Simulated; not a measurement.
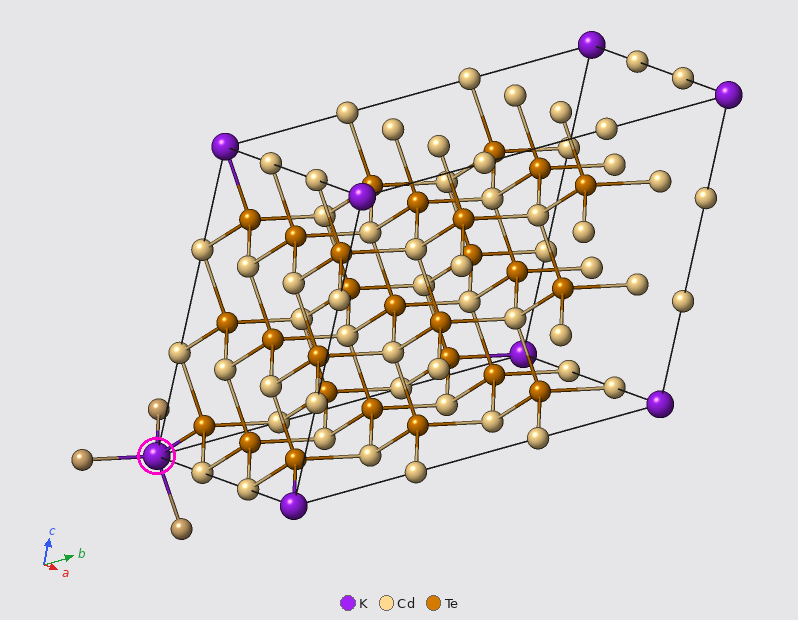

An orthographic ball-and-stick view of the structure, slightly off an axis. The edges of the simulation cell are marked. The neighbours of the ringed atom that lie outside the box are added in fainter colours.

Size of the cell: a = 13.60 Å, b = 13.60 Å, c = 13.60 Å, α = 60.00°, β = 60.00°, γ = 60.00°.

The composition is KCd26Te27.

**State the lattice type.**

Face-centred cubic.

**What sits at the ringed site, and what is around it?**

It is the only potassium atom in the cell, bonded to four Te in a tetrahedral arrangement at about 2.8 Å.

**What surrounds each Cd atom?**

Four Te in a tetrahedral arrangement at about 2.8 Å.

**Is the bonded network molecular, chain-like, layered or three-dimensional?**

The bonds build a three-dimensional framework.

The structure comes from a structure as deposited in the Crystallography Open Database, repeated into a supercell with a point defect put in. Earlier steps of the study, as a rule a relaxation of our own, may have changed the cell and positions, so they can lie some per cent off the listed ones. It was the input of a calculation with the program.

At this level of theory the run's own cell isn't at rest (compressed, at 5 GPa and force components up to 1.1 eV/Å), so its distances can differ from those at equilibrium, the more so the softer the solid.

Cost: the run behind this (54 atoms in its input) took 2.5 min on 4 threads of Arm Neoverse V1, with a peak memory of 6 GiB. Launch command: `dft run input.yaml --threads 4 --pin off --max-ram 10240MiB --backend cpu --events-out ev --progress --plain --runs-dir out`. The host was shared, and the program was a development build.
